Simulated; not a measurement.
System: CdS, space group F-43m (No. 216).

Structure:
```
CELL_PARAMETERS angstrom
0.00000 2.91228 2.91228
2.91228 0.00000 2.91228
2.91228 2.91228 0.00000
ATOMIC_POSITIONS crystal
Cd 0.00000 0.00000 0.00000
S 0.25000 0.25000 0.25000
```

Computed with an electronic-structure code: proper piezoelectric stress tensor of an insulator from Berry phases at small strains, Voigt columns xx yy zz yz xz xy, Cartesian axes of the cell vectors; plane waves with PAW datasets, Γ-centred k mesh. Level: PBEsol, no spin polarisation.

- wave cutoff: 420 eV
- k mesh: 8×8×8
- occupations: fixed
- pressure: 0 GPa
- ions: relaxed
- strain amplitude: 0.002

Describe the result: the piezoelectric tensor e in Voigt notation.

The largest components, equal in size at 0.268 C/m², are e14, e25 and e36. Three components exceed 1 % of the largest: e14 = 0.268, e25 = 0.268, e36 = 0.268 C/m².

|  | xx | yy | zz | yz | xz | xy |
| --- | --- | --- | --- | --- | --- | --- |
| x | 0.000 | 0.000 | 0.000 | 0.268 | 0.000 | 0.000 |
| y | 0.000 | 0.000 | 0.000 | 0.000 | 0.268 | 0.000 |
| z | 0.000 | 0.000 | 0.000 | 0.000 | 0.000 | 0.268 |

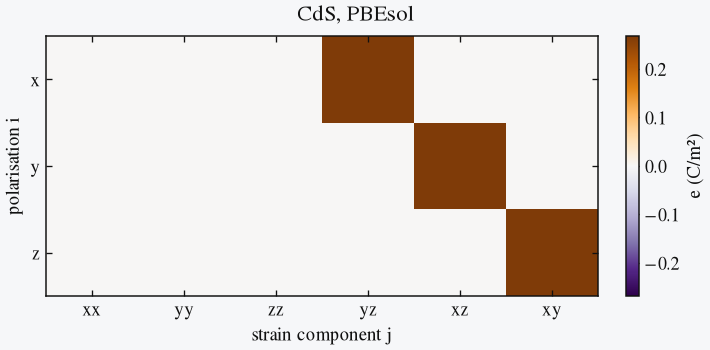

The PBEsol elastic-constant run behind this (2 atoms in its input) took 2 min on one thread of Intel Xeon Platinum 8259CL (Skylake/Cascade Lake), with a peak memory of 0.63 GiB. The command was `dft run input.yaml --threads 1 --pin off --max-ram 4096MiB --backend cpu --events-out ev --progress --plain --runs-dir out`. The host was shared with other jobs. The program was a development build.
